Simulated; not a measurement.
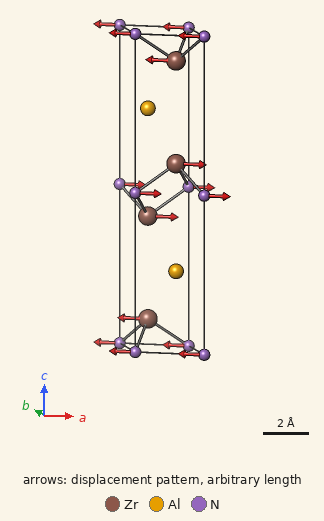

The lowest optical mode of crystalline Zr2AlN, space group P6₃/mmc (No. 194), at the zone centre. Displacements are drawn as red arrows; their common scale and sign are arbitrary. Style: ball-and-stick. Shown: the cell of the calculation, from a free direction. Only the shorter bonds are drawn.

The calculation used DFT PBE, scalar-relativistic, plane waves, PAW. Settings: plane-wave cutoff 420 eV; k-point mesh 12 × 12 × 4; occupations fermi dirac; smearing width 0.15 eV; no spin polarisation.

The frequencies depend somewhat on the k-mesh and the smearing.

> Is the structure stable against all modes at this point?

Yes: this softest mode has a real frequency, and so have all others here. That speaks for this wave vector alone: the rest of the zone isn't judged here. This is the E₂u mode (doubly degenerate; one member of the set is drawn) at 74 cm⁻¹, the lowest optical level, silent by symmetry (neither infrared- nor Raman-active). The Al atoms stay at rest; atoms of one kind move against one another, with no net shift of any sublattice; the kinetic energy is shared as Zr 94 %, N 6 %.

Limits of the set-up: without a dispersion correction the spacing of layers or molecules that only dispersion holds together is unreliable.

A run of the PBE phonon calculation behind this took 4.1 min (wall time) on one thread of AMD EPYC 9R45 (Zen 5), with a peak memory of 1.6 GiB. Launch command: `dft run input.yaml --threads 1 --pin off --max-ram 2560MiB --backend cpu --events-out ev --progress --plain --runs-dir out`. The host was shared with other jobs. The program was a development build.
